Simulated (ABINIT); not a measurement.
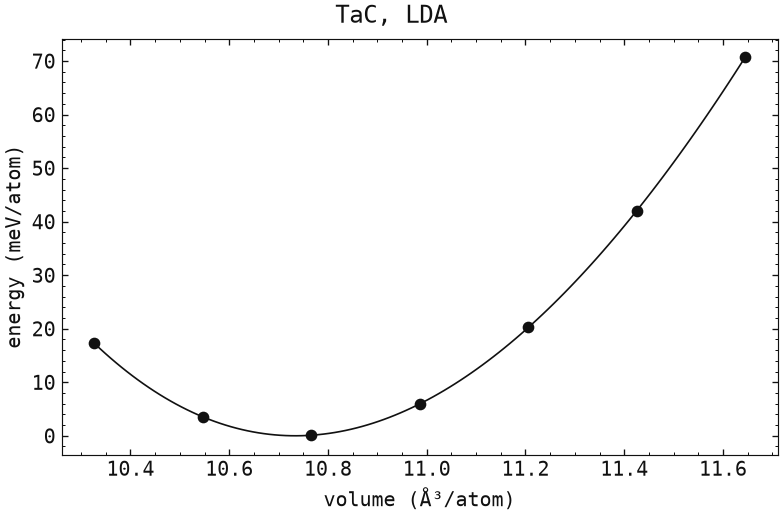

**Figure.** Energy against volume for TaC, space group Fm-3m (No. 225).

A third-order Birch–Murnaghan fit gives V0 = 10.73 Å³/atom, B0 = 336 GPa and B′ = 4.0. The energy is 17.31 meV/atom at volume 10.33 Å³/atom and 70.67 meV/atom at 11.64 Å³/atom; the lowest computed point is at volume 10.77 Å³/atom (0.14 meV/atom), in a single well.

How it was computed, with ABINIT 10.8.3: plane-wave DFT, no spin polarisation; energies at scaled volumes of the given cell, shape and fractions fixed, counted from the fit's minimum, third-order Birch-Murnaghan fit. Level: LDA.

```tsv
setting	value
k mesh	10×10×10
occupations	Fermi–Dirac
smearing width	0.05 eV
potentials	HGH LDA
wave cutoff	1088 eV
```

The given structure:
```
Ta C
1.0
     0.00000    2.22300    2.22300
     2.22300    0.00000    2.22300
     2.22300    2.22300    0.00000
Ta C
1 1
Direct
  0.00000 0.00000 0.00000
  0.50000 0.50000 0.50000
```

Caveats: pressures at fixed basis lie under the slope of the energies; the cutoff is too low for a sound stress, which is left out.

Timing: the LDA equation of state behind this (2 atoms in its input) took 1.8 min on one thread of Arm Neoverse V1. Command: `abinit run.abi > log 2>&1`. The host was shared with other jobs, which can slow a run.
